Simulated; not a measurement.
## Electronic structure of Mn$_{3}$CuN in real space

```
Mn Cu N
1.0
     3.77285    0.00000    0.00000
     0.00000    3.77285    0.00000
     0.00000    0.00000    3.77285
Mn Cu N
3 1 1
Direct
  0.00000 0.50000 0.50000
  0.50000 0.50000 0.00000
  0.50000 0.00000 0.50000
  0.00000 0.00000 0.00000
  0.50000 0.50000 0.50000
```

Space group Pm-3m; a cell that goes back to a database of computed crystals (as listed there, or changed since), not necessarily the ambient phase; the SCF solution may not be the lowest one; the program warned that another magnetic order may lie lower; spin-polarised.

Method: DFT PBE+D3(BJ), scalar-relativistic, plane waves, PAW.

In a PAW calculation such maps are meaningful between the atoms, not at the nuclei.

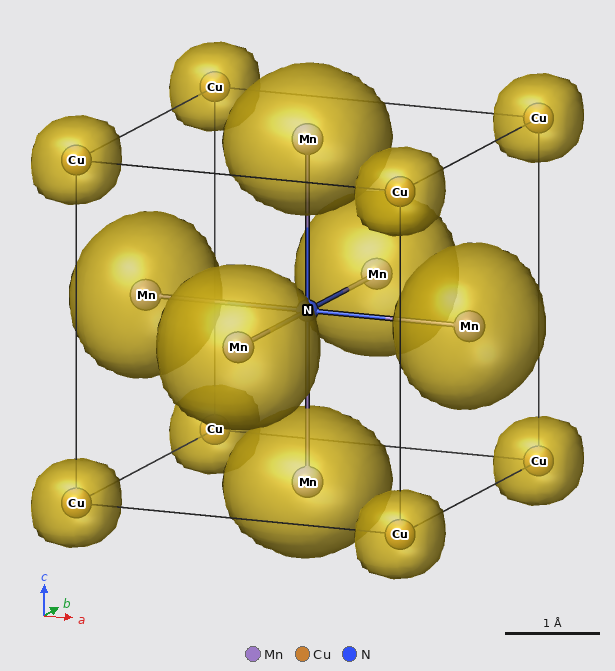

Figure 1. Isosurfaces of the spin density (up minus down) at +0.15 (yellow) and −0.15 e/Å³ (cyan), seen slightly off an axis. Sticks mark near contacts.

Q: Describe the spin distribution.

A: The largest spin moments sit on Mn: +1.9 μB (×3) in one cell of 5 atoms, with smaller moments on Cu (up to +0.18 μB) and N (up to −0.11 μB): parallel moments (a ferromagnetic arrangement) in this solution. The cell of the calculation (5 atoms) carries 6.7 μB of net spin moment. Only one sign reaches the isovalue.

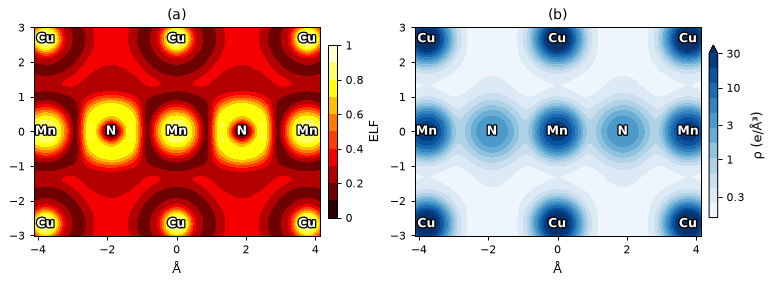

Figure 2. (a) ELF; (b) valence charge density (pseudo) on the (11̄0) plane of the conventional cell.

Q: Read the bonding off the picture.

A:
- The plane passes through Mn, Cu and N nuclei.
- Mn–N (1.89 Å): ρ is about 0.83 e/Å³ halfway; the ELF peaks at about 0.80 in the valence shell of N, 0.6 Å from its nucleus, and is about 0.25 at the midpoint (no shared electron pair shows on this line).
- Mn–Cu (2.67 Å): ρ is about 0.25 e/Å³ halfway; the ELF is about 0.25 at the midpoint: no shared electron pair shows on this line.
- Between the atoms the lowest density in this plane is 0.15 e/Å³.
- The features right at Mn and Cu lie inside the PAW spheres, where the map follows smoothed inner orbitals and isn't to be read closely.

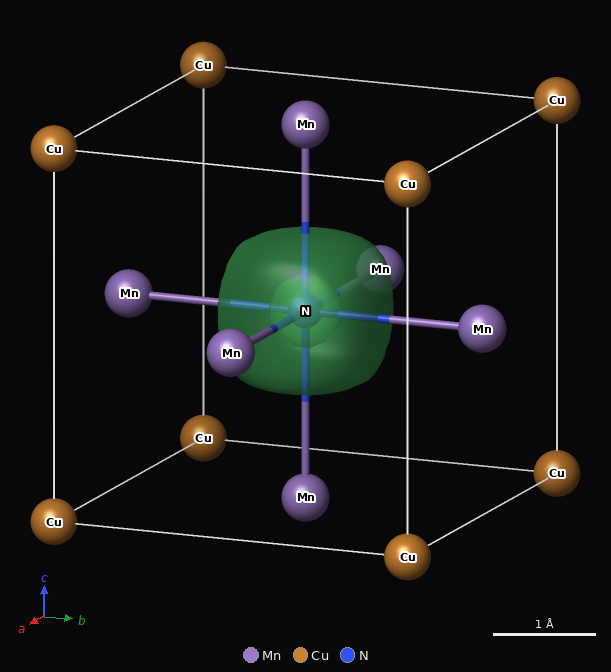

Figure 3. Isosurface of the ELF at 0.55 (green), seen slightly off an axis. Core shells and regions of very low density are left out. Sticks mark near contacts.

Q: Describe the localisation domains.

A: At this value the surface marks out one region wrapped around N (its valence shell), counted in one cell of 5 atoms. Any copies at cell faces, edges or corners count once.

The PBE+D3(BJ) cell relaxation behind this (5 atoms in its input) took 2.8 min on 2 threads of Intel Xeon at 2.5 GHz (Skylake/Cascade Lake), with a peak memory of 0.51 GiB. Command: `dft run input.yaml --threads 2 --pin off --max-ram 5120MiB --backend cpu --events-out ev --progress --plain --runs-dir out`. The host was shared with other jobs. The program was a development build.
